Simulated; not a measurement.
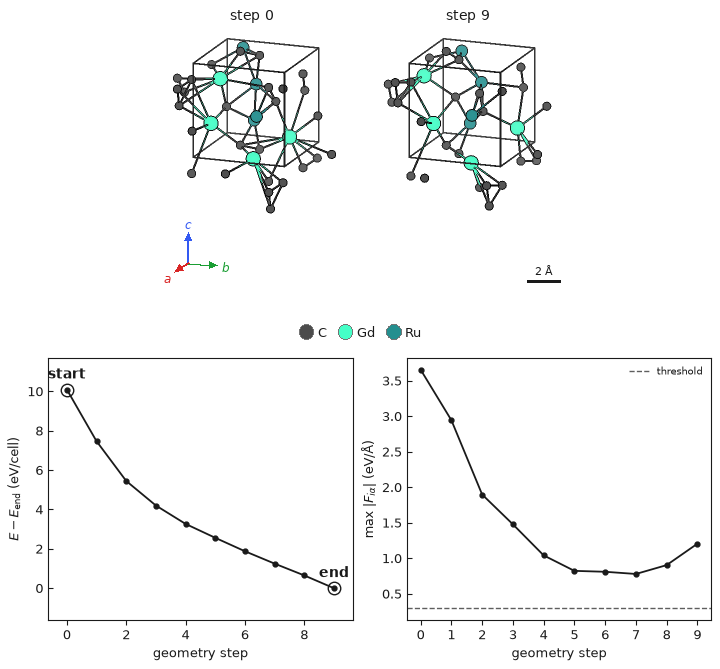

First and last geometry of a relaxation of an amorphous cell of composition GdRuC$_{2}$ (coarse preliminary run), with the history of the run. The picture is a ball-and-stick view of the cell of the calculation, seen slightly off an axis.

All numbers below come from an electronic-structure code, DFT PBEsol, scalar-relativistic, plane waves, PAW. (plane-wave cutoff 420 eV; k-point mesh 1 × 1 × 1; occupations gaussian; smearing width 0.1 eV; collinear spin; atoms relaxed in a fixed cell; force threshold 0.3 eV/Å; at most 10 steps)

Q: Did the run converge, and what did it change?

A: The relaxation stopped without meeting its thresholds, so the last structure isn't shown to be converged. It used up its limit of 10 steps. After 9 geometry steps the energy has fallen by 10.096 eV per cell of the calculation. The largest force component goes from 3.7 to 1.2 eV/Å. The largest move is that of a C atom, 1.09 Å along [2 −3 −1]. Largest moves by element: C 1.09 Å, Gd 0.94 Å, Ru 0.84 Å. The lattice vectors keep their values. Some distances before and after: Gd–Ru 4.894 → 3.158 Å, C–Gd 2.525 → 4.146 Å, C–Gd 3.104 → 4.549 Å, C–Gd 3.053 → 4.370 Å. New near contacts form, among them: C–Ru (2.95 → 2.09 Å). Near contacts open, among them: C–Gd (2.52 → 4.15 Å), C–Gd (2.61 → 3.85 Å). Among the angles between lasting bonds that change: Gd–C–Ru 134.0° → 77.0°, C–Ru–C 127.2° → 82.8°, Gd–C–Ru 62.8° → 104.1°. The run took 15 s on 8 threads of Arm Neoverse V2 (shared host), peak memory 0.54 GiB.

```tsv
step	E − E(0), meV/atom	largest force component, eV/Å
0	0.00	3.6559
1	-164.16	2.9443
2	-290.38	1.8984
3	-368.37	1.4790
4	-426.76	1.0417
5	-470.91	0.8236
6	-513.60	0.8107
7	-552.90	0.7798
8	-590.40	0.9046
9	-630.97	1.2061
```

Limits of the set-up: the periodic images lie only 6.1 Å apart, so the values are limited by the cell's size.
